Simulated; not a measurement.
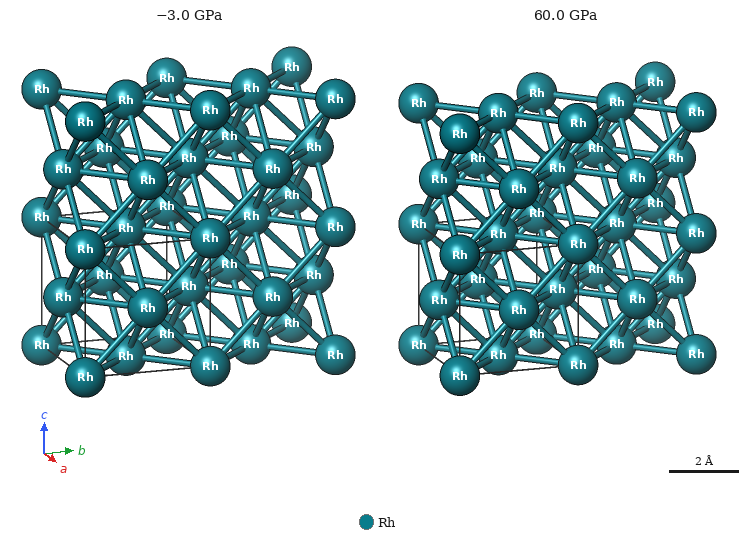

A crystal of Rh (set up in Fm-3m), relaxed (cell and atoms) at several target pressures. The picture shows the first and the last member. Style: ball-and-stick. Shown: the conventional cell (4 times the calculation's cell), repeated 1 × 2 × 2 with one cell outlined, slightly off an axis. Lengths and directions refer to the drawn axes.

Computed with an electronic-structure code: DFT PBE, scalar-relativistic, plane waves, PAW. Settings: plane-wave cutoff 420 eV; k-point mesh 18 × 18 × 18 at −3.0 to 30.0, 20 × 20 × 20 at 60.0 GPa; occupations gaussian; smearing width 0.1 eV; no spin polarisation; cell and atoms relaxed; force threshold 0.008 eV/Å.

```
pressure (GPa)  volume (Å³/atom)  a (Å)
          −3.0            14.215  3.845
           0.0            14.045  3.830
           3.0                 ?      ?
           8.0            13.645  3.793
          15.0            13.345  3.765
          30.0            12.811  3.714
          60.0            12.012  3.635
```

Estimate the missing row from the others, and compare with the calculation.

Murnaghan's form V = V₀(1 + B′P/B₀)^(−1/B′), with V₀ = 14.045 Å³ from the row at zero pressure, fits the other rows with B₀ = 260 GPa and B′ = 4.71 (largest miss 0.002 Å³). At 3.0 GPa it gives 14.045 × (1 + 4.71 × 3.0/260)^(−1/4.71) = 13.888 Å³ per atom. The calculation gives 13.887 Å³/atom (a = 3.816 Å). The estimate is 0.001 Å³/atom too high. From the first member to the last: Rh–Rh 2.719 → 2.571 Å.

The whole series:

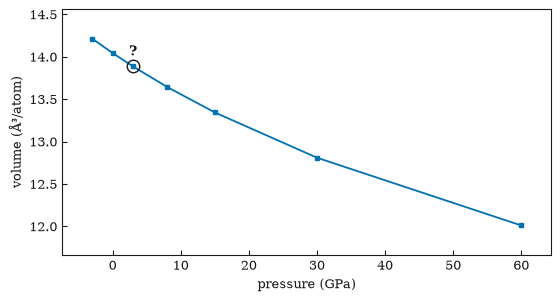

Whether another phase lies lower wasn't checked.

Run times: 7 of the runs behind this took 5.6 to 13 s of wall time each (median 9.8 s), on one thread of Arm Neoverse V1 or Intel Xeon 6975P-C (Granite Rapids). Among them: PBE cell relaxation, 5.6 s. Launch command: `dft run input.yaml --threads 1 --pin off --max-ram 2560MiB --backend cpu --events-out ev --progress --plain --runs-dir out`. The hosts were shared, and the program was a development build.
